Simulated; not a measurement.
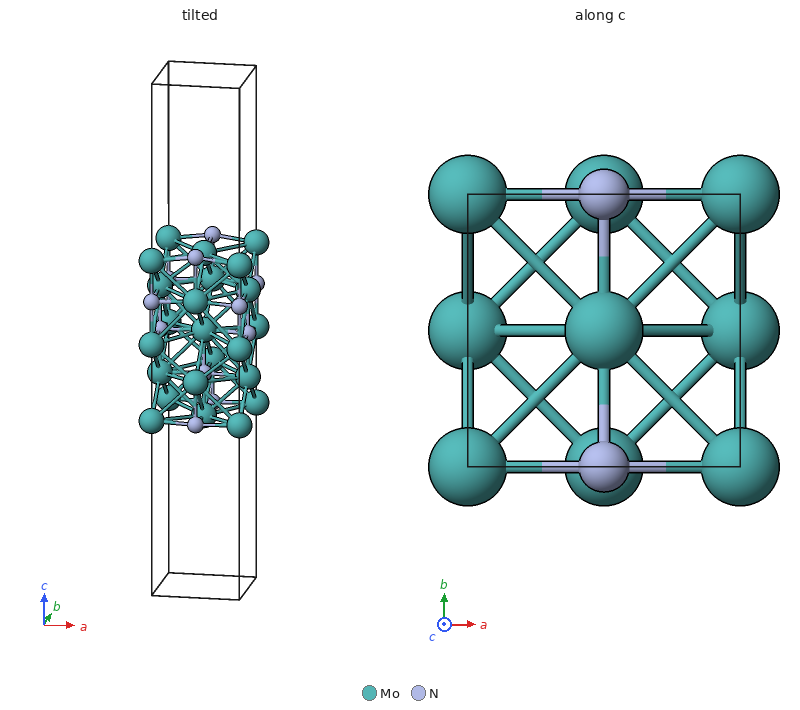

Crystal structure, ball-and-stick style, seen slightly off an axis and along the c axis. Atoms at the boundary of the simulation cell (the box) are drawn once for each face, edge or corner they touch. Cell: a = 4.253 Å, b = 4.253 Å, c = 25.201 Å, α = 90.00°, β = 90.00°, γ = 90.00°.

Summary of the structure:

- The material is Mo$_{2}$N.
- It has 15 atoms to the cell (10 Mo, 5 N).
- Neighbours within bonding distance: Mo 10 to 15 (mean 13.2) and N 5 to 6 (mean 5.6).

Its origin is a structure based on an entry of the Crystallography Open Database, from which, or from its relaxed cell, a slab was cut. The atoms were relaxed in a fixed cell with DFT PBE, scalar-relativistic, plane waves, PAW, but for six held in place.

Some atoms or directions were held in place while the rest relaxed, and force components of up to 2.8 eV/Å remain.

Timing: a run of the PBE relaxation behind this (15 atoms in its input) took 1.8 min of wall time on 4 threads of AMD EPYC 7B13 (Zen 3), with a peak memory of 1.5 GiB. The host was shared, and the program was a development build.
